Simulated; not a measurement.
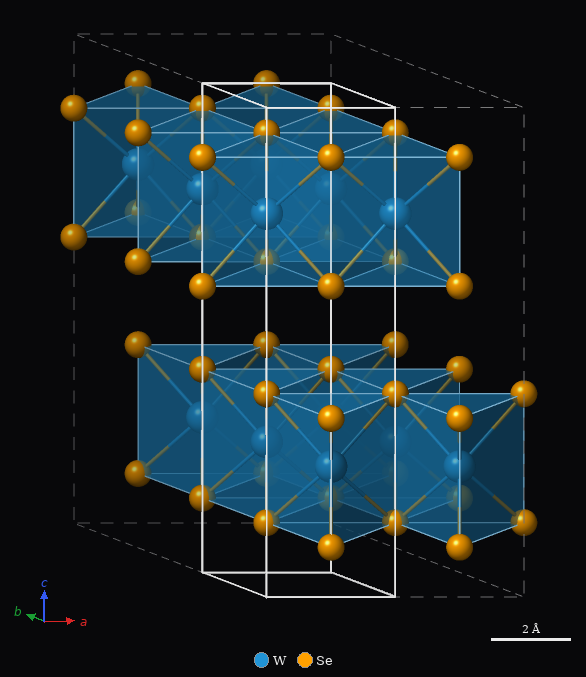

Polyhedral drawing of the structure, looking from a general direction. A block of 2×3×1 cells is shown, with one conventional unit cell in solid outline. Some atoms of the next cells are drawn as well.

- The solid is WSe2.
- The atoms follow space group P6_3/mmc (No. 194); the Bravais lattice is primitive hexagonal.
- It belongs to the family called 2H molybdenite (MoS₂) type.
- Cell content 2 W, 4 Se; Z = 2.
- The polyhedra are WSe6 trigonal prisms; they share edges.
- W bonds to six Se in a trigonal prismatic arrangement at about 2.5 Å. About every Se there are three W in a trigonal pyramidal arrangement at about 2.5 Å. Some metal-metal contacts may not be counted.
- The contacts within bonding distance build WSe2 layers parallel to (001).

Source of the structure: a structure listed in the Materials Project. Earlier steps of the study may have refined or changed the cell and positions. The program was used for an electronic-structure calculation on it.

Timing: the run behind this (6 atoms in its input, 2 SCF iterations) took 11 s (wall time) on one thread of Arm Neoverse V2. The command was `dft run input.yaml --threads 1 --pin off --max-ram 2560MiB --backend cpu --events-out ev --progress --plain --runs-dir out`. The host was shared with other jobs. The program was a development build.
